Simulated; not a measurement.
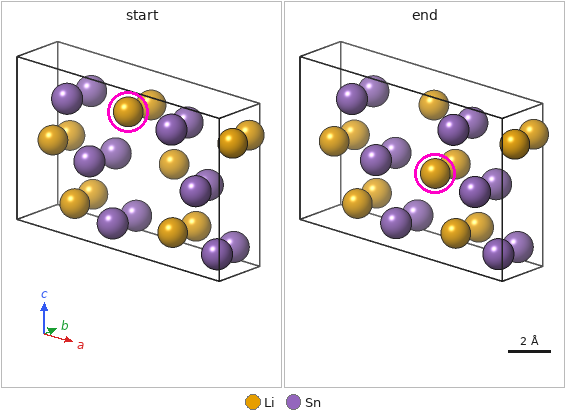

The two relaxed end points of a path for a defect cell of composition Li11Sn12 with a Li vacancy (23 atoms in the cell). A spheres-only model of the simulation cell (origin moved), seen slightly off an axis. The moving atom is ringed, with any periodic copies.

Level of theory: DFT, PAW plane waves, PBEsol.

Set-up: plane-wave cutoff 420 eV; k-point mesh 2 × 2 × 2; cold smearing 0.15 eV; 5 movable images; climbing image; force threshold 0.1 eV/Å; iteration limit 40.

Start:
```xyz
23
Lattice="10.4667 0.0000 0.0000 0.0000 6.4379 0.0000 -1.9617 0.0000 7.5853" Properties=species:S:1:pos:R:3 pbc="T T T"
Li    0.8686    1.6953    2.4942
Li    2.5148    1.6742    5.0242
Sn   -0.0694    0.0922    5.0060
Sn    3.3244    6.3719    2.5565
Li    2.6576    1.6867    0.0845
Sn    0.1085    0.0856    0.0542
Li    0.7114    4.8033    2.4962
Li    2.4164    4.7951    5.0987
Sn   -0.1817    3.1043    4.9876
Sn    3.4481    3.3428    2.5827
Li    0.6041    4.8014    7.5080
Sn    8.2930    3.1039    7.5038
Li    5.9799    1.5362    2.5017
Li    7.6161    1.4984    5.1050
Sn    5.0440    6.4186    4.9788
Sn    8.6608    0.1215    2.5678
Sn    3.1630    0.0267    7.5280
Li    6.0805    4.8699    2.4880
Li    7.7502    4.8257    5.0718
Sn    5.1900    3.2110    5.0280
Sn    8.5280    3.1135    2.5396
Li    7.8765    4.9562    0.0322
Sn    5.4317    3.1551    0.0672
```

End:
```
CELL_PARAMETERS angstrom
10.46670 0.00000 0.00000
0.00000 6.43793 0.00000
-1.96169 0.00000 7.58528
ATOMIC_POSITIONS crystal
Li 0.14301 0.25015 0.32337
Li 0.36404 0.25183 0.66339
Sn 0.10951 0.01193 0.65810
Sn 0.39019 0.98881 0.33904
Li 0.24951 0.25037 0.00168
Sn 0.99815 0.99187 0.99920
Li 0.13566 0.75034 0.33606
Li 0.35905 0.74983 0.67908
Sn 0.10954 0.48831 0.65774
Sn 0.39073 0.51315 0.33874
Li 0.24982 0.74996 0.99569
Sn 0.99846 0.50826 0.99951
Li 0.75001 0.24989 0.99467
Li 0.85090 0.25022 0.66516
Sn 0.60853 0.98997 0.65982
Sn 0.88642 0.01589 0.33608
Sn 0.50381 0.01367 0.00491
Li 0.64210 0.75220 0.32750
Li 0.86357 0.75010 0.66178
Sn 0.60883 0.51243 0.65965
Sn 0.88572 0.48469 0.33604
Li 0.74869 0.75061 0.00541
Sn 0.50541 0.48731 0.00644
```

Question: What barrier does the band find between them, and by what path?

Answer: The energy climbs by 0.240 eV to image 3 and then falls by 0.209 eV, so the end point sits at +0.031 eV. It is a vacancy jump: a nearby atom moves into the empty site and leaves its own site empty. A Li atom travels furthest, 3.16 Å from end to end, along [1 0 −3], on a path that bends up to 0.20 Å away from the straight line. At the highest image its nearest neighbour (Sn) is 2.79 Å away, against 2.97 Å at the start, and the surrounding atoms stand up to 0.32 Å off the mean of their end positions. The band converged in 10 iterations. The largest component of the band force went from 0.64 to 0.084 eV/Å. The climbing image converged on the top of the path. Its curvatures weren't checked. The force threshold of 0.1 eV/Å is loose, so the barrier is approximate.

Energies of the converged images:

```tsv
image	path (Å)	E (eV)
0	0.00	0.000
1	0.61	0.077
2	1.22	0.184
3	1.87	0.240
4	2.53	0.189
5	3.15	0.092
6	3.78	0.031
```

The geometry at the top of the path:

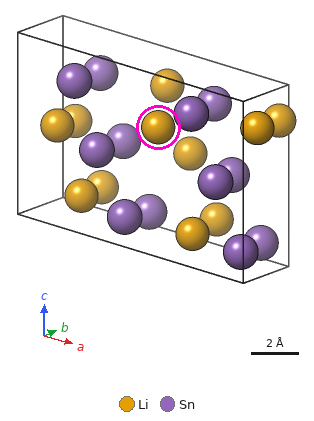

Limits of the set-up: the k-point mesh may be coarse for a cell with partly filled bands; the periodic images lie only 6.4 Å apart, so the values are limited by the cell's size.

The run took 11 min on 4 threads of AMD EPYC 7R43 64-Core Processor (Zen 3), with other jobs on the host, peak memory 3.4 GiB.
